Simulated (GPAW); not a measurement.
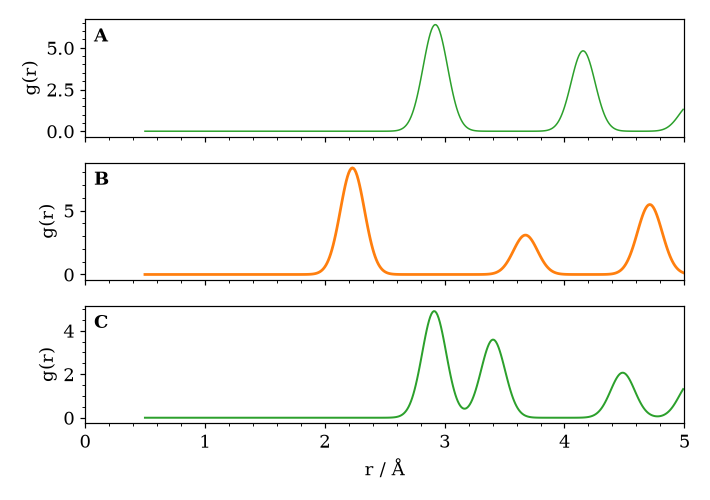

Calculated partial radial distribution functions of TaN, each distance broadened by a Gaussian of σ = 0.10 Å. Basis of the simulation: a cell listed in the Materials Project, as set up for an electronic-structure calculation.

```yaml
crystal:
  lattice:
    - [2.92177, 0.00000, 0.00000]
    - [-1.46088, 2.53033, 0.00000]
    - [0.00000, 0.00000, 5.91652]
  atoms:
    - { symbol: Ta, position: [0.00000, 0.00000, 0.50000] }
    - { symbol: Ta, position: [0.00000, 0.00000, 0.00000] }
    - { symbol: N, position: [0.33333, 0.66667, 0.25000] }
    - { symbol: N, position: [0.66667, 0.33333, 0.75000] }
```

### The panels are unlabelled. Name the pair for each.

panel A is Ta–Ta (first distance 2.92 Å); panel B is Ta–N (first distance 2.24 Å); panel C is N–N (first distance 2.92 Å).

### Tabulate the first and second shells, merging distances less than 0.12 Å apart and averaging over sites.

```json
{"pair": "Ta–Ta", "first shell (Å)": "2.92–2.96", "neighbours in it": "8 Ta per Ta", "second shell (Å)": "4.16", "neighbours in the second": "12"}
{"pair": "Ta–N", "first shell (Å)": "2.24", "neighbours in it": "6 N per Ta", "second shell (Å)": "3.68", "neighbours in the second": "6"}
{"pair": "N–N", "first shell (Å)": "2.92", "neighbours in it": "6 N per N", "second shell (Å)": "3.41", "neighbours in the second": "6"}
```

The PBE single point behind this (4 atoms in its input) needed 68 s on one thread of Arm Neoverse V2. The host was shared with other jobs.
